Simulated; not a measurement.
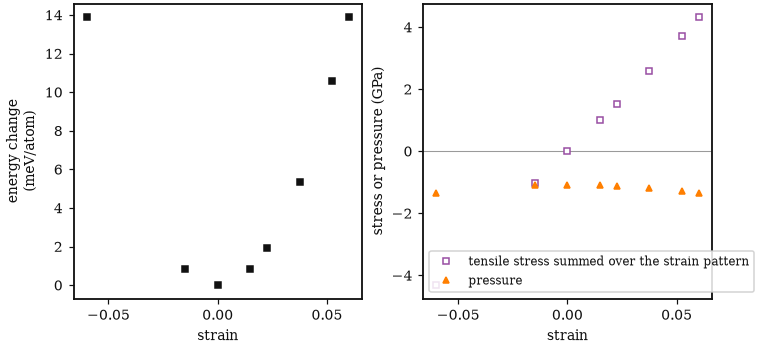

The figure shows the energy change, tensile stress summed over the strain pattern and pressure against strain for YN, space group F-43m (No. 216).

The given structure:
```xyz
2
Lattice="0.0000 2.6480 2.6480 2.6480 0.0000 2.6480 2.6480 2.6480 0.0000" Properties=species:S:1:pos:R:3 pbc="T T T"
Y     0.0000    0.0000    0.0000
N     3.9720    3.9720    3.9720
```

Method: homogeneous strain of a crystal along one Voigt pattern with engineering shear, fractional coordinates fixed, by plane-wave density functional theory with PAW datasets, free energies less that of the undisturbed cell, pressure positive in compression; scalar-relativistic. Level: PBE, no spin polarisation.

| setting | value |
| --- | --- |
| wave cutoff | 420 eV |
| k mesh | 10×10×10 |
| occupations | Gaussian |
| smearing width | 0.05 eV |
| k shift | (0, 0, 0) (mesh steps) |
| start | as given |
| strain pattern | (1, -1, 0, 0, 0, 0) (xx yy zz yz xz xy with engineering shear) |

The points at strain −0.045, −0.015, 0.03 and 0.06 follow from computed ones by symmetry.

The points at strain −0.0450, −0.0300, 0.0075, 0.0300 and 0.0450 are left out of the plot. What values does the calculation give there?

| strain | energy change (meV/atom) | tensile stress summed over the strain pattern (GPa) | pressure (GPa) |
| --- | --- | --- | --- |
| −0.0450 | 7.75 | −3.147 | −1.223 |
| −0.0300 | 3.41 | −2.056 | −1.143 |
| 0.0075 | 0.22 | 0.506 | −1.083 |
| 0.0300 | 3.41 | 2.056 | −1.143 |
| 0.0450 | 7.75 | 3.147 | −1.223 |

Note: reference crystal is not relaxed.

Time and hardware: 9 of the runs behind this (PBE single point; inputs of 2 atoms) needed 2.1 to 7.1 s of wall time each (median 6.8 s), on one thread (processor not recorded). The program was a development build.
